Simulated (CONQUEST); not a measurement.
# A series of single points on HgSe

System: HgSe (F-43m, 4 atoms in the cell).
Method: Kohn-Sham DFT of a periodic cell, PBEsol, PseudoDojo NC PBEsol, no spin polarisation (CONQUEST 1.3).

The 7 runs differ only in the geometry, by an even scaling of the cell at fixed fractional positions. The structure derives from an entry of the Crystallography Open Database.

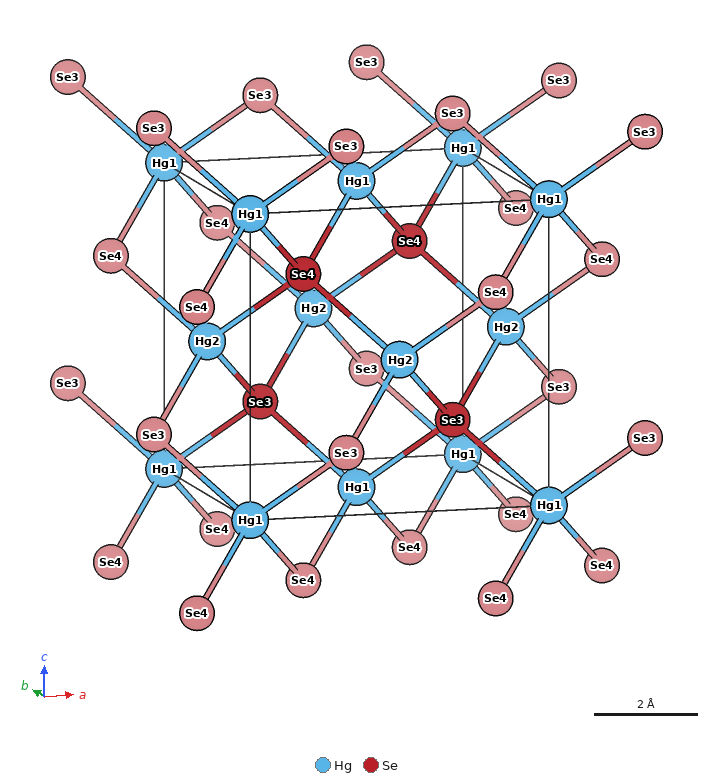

Figure 1. The structure of run 4 (ball-and-stick view of the cell 2 times as large as that of the calculation, set on its symmetry axes, seen slightly off an axis; neighbours outside the cell are drawn fainter; atoms are numbered from 1 in the order of the input). An atom can appear more than once, as a periodic image.

### Input of run 4
```
IO.Title HgSe
IO.Coordinates coords.dat
IO.FractionalAtomicCoords T
IO.Iprint 2
IO.Iprint_init 1
General.NumberOfSpecies 2
General.PseudopotentialType hamann
AtomMove.TypeOfRun static
AtomMove.FullStress T
Grid.PointsAlongX 48
Grid.PointsAlongY 48
Grid.PointsAlongZ 60
DM.SolutionMethod diagon
Diag.MPMesh T
Diag.GammaCentred T
Diag.MPMeshX 6
Diag.MPMeshY 6
Diag.MPMeshZ 5
Diag.kT 0.00183747
minE.SCTolerance 1e-6
SC.MaxIters 100
IO.AtomChargeOutput T
%block ChemicalSpeciesLabel
1 200.590 Hg
2 78.960 Se
%endblock
```

Command:
```bash
OMP_NUM_THREADS=1 Conquest
```

Lattice vectors (Å) and fractional positions of run 4:
```
   4.297795    0.000000    0.000000
   0.000000    4.297795    0.000000
   0.000000    0.000000    6.078000
Hg  0.000000  0.000000  0.000000
Hg  0.500000  0.500000  0.500000
Se  0.000000  0.500000  0.250000
Se  0.500000  0.000000  0.750000
```

Run 2 has the same physical settings and fractional positions; its lattice vectors (Å) are:
```
   4.239710    0.000000    0.000000
   0.000000    4.239710    0.000000
   0.000000    0.000000    5.995855
```

### Results, with one run withheld

| run | volume per atom (Å³) | free energy per atom, from the lowest run given (meV) | pressure (GPa) |
| --- | --- | --- | --- |
| 1 | 26.383 | 59.07 | 7.20 |
| 2 | 26.944 | ? | ? |
| 3 | 27.505 | 20.74 | 3.86 |
| 4 | 28.067 | 9.49 | 2.55 |
| 5 | 28.628 | 2.68 | 1.32 |
| 6 | 29.189 | 0.00 | 0.22 |
| 7 | 29.751 | 0.81 | −0.72 |

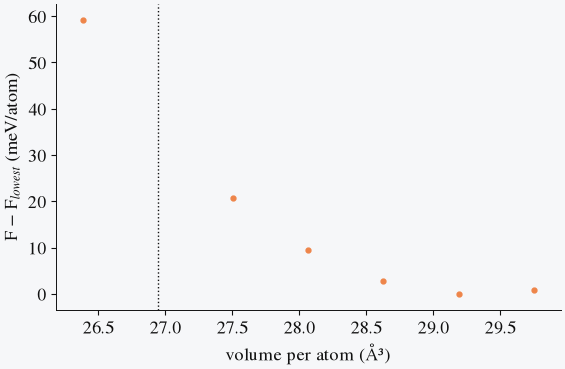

Figure 2. Free energy per atom of the runs given; the dotted line marks run 2.

Fit the runs given and predict run 2.

A cubic polynomial in V^(−2/3) (the Birch–Murnaghan form), fitted to the 6 runs given, misses them by at most 0.04 meV per atom. With x = V^(−2/3) − 0.10789 Å⁻², it reads F = 7.2263 + 5401 x + 1.0036e+06 x² + 4.6897e+06 x³ (meV per atom). At run 2 it gives 37.07 meV per atom, and the run itself gives 36.97. The slope of the fit gives a pressure −dF/dV of 5.44 GPa there, and the run prints 5.45 GPa. The fit has its minimum at 29.330 Å³ per atom, where V d²F/dV² gives 51.8 GPa: the bulk modulus at this level, since symmetry fixes the shape and the positions.

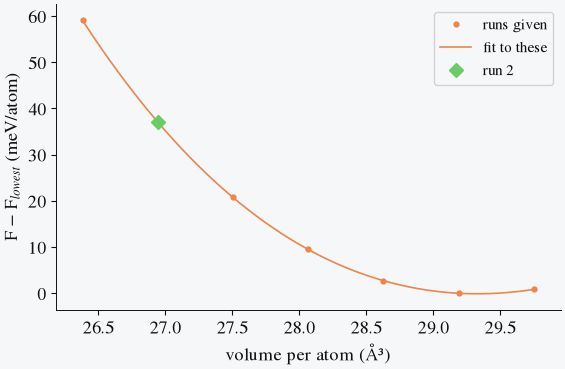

Figure 3. The fit and the withheld run.

### Some lines of the output (run 2)
```
[...]
          DFT Total Energy                 :      -575.260512560233337 Ha
          Free Energy (E-TS)               :      -575.294188193371610 Ha
          DFT Total Energy                 :      -575.290476467277472 Ha
          Free Energy (E-TS)               :      -575.292527542116090 Ha
          DFT Total Energy                 :      -575.292276539408249 Ha
          Free Energy (E-TS)               :      -575.292353799416560 Ha
          DFT Total Energy                 :      -575.292300828875568 Ha
          Free Energy (E-TS)               :      -575.292353135802387 Ha
          DFT Total Energy                 :      -575.292301038938945 Ha
          Free Energy (E-TS)               :      -575.292353062040661 Ha
          DFT Total Energy                 :      -575.292301095406287 Ha
      | Free Energy as E-TS      =      -575.292353062040661 Ha
      |* DFT total energy        =      -575.292301095406287 Ha
    force: Average pressure:      5.44616875 GPa
```

Notes: Spin–orbit coupling is left out, which matters for Hg. With a small basis of atomic orbitals these values can differ much from converged plane-wave results.

Time and hardware: 7 timed runs behind this (PBEsol equation of state) needed 46 to 60 s of wall time each (median 54 s), on one thread of Intel Xeon Platinum 8488C (Sapphire Rapids). The hosts were shared with other jobs.
